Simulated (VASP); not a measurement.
In2Se3, space group P-1 (No. 2), a = 3.975 Å, b = 3.976 Å, c = 9.864 Å, α = 89.81°, β = 89.90°, γ = 60.03°

```tsv
site	Wyckoff	x	y	z
In	2i	0.6668	0.6658	0.1896
Se1	2i	0.6666	0.6688	0.6763
Se2	1a	0.0000	0.0000	0.0000
```

Origin: a cell listed in the Materials Project, as set up for an electronic-structure calculation.

Describe the coordination of In.

Answer. InSe6: a slightly distorted octahedron (coordination number 6, S = 0.14; next best trigonal prism, S = 16.8). Bonds: 3 × In–Se 2.65 Å and 3 × In–Se 2.96 Å. The next neighbour, not counted, lies at 3.98 Å.

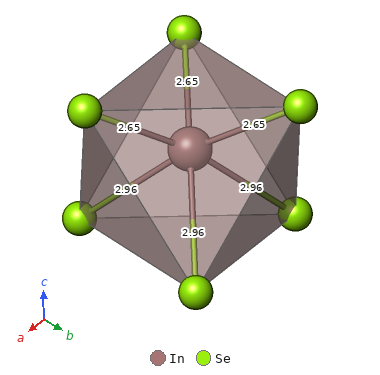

The polyhedron about In. The shape measure S (0 to 100) is the computed least-squares distance from an ideal polyhedron; S = 0 means ideal.

The PBE single point behind this (5 atoms in its input) needed 7.3 min (wall time) on one MPI rank of Intel Xeon Platinum 8259CL (Skylake/Cascade Lake). The host was shared with other jobs, which can slow a run.
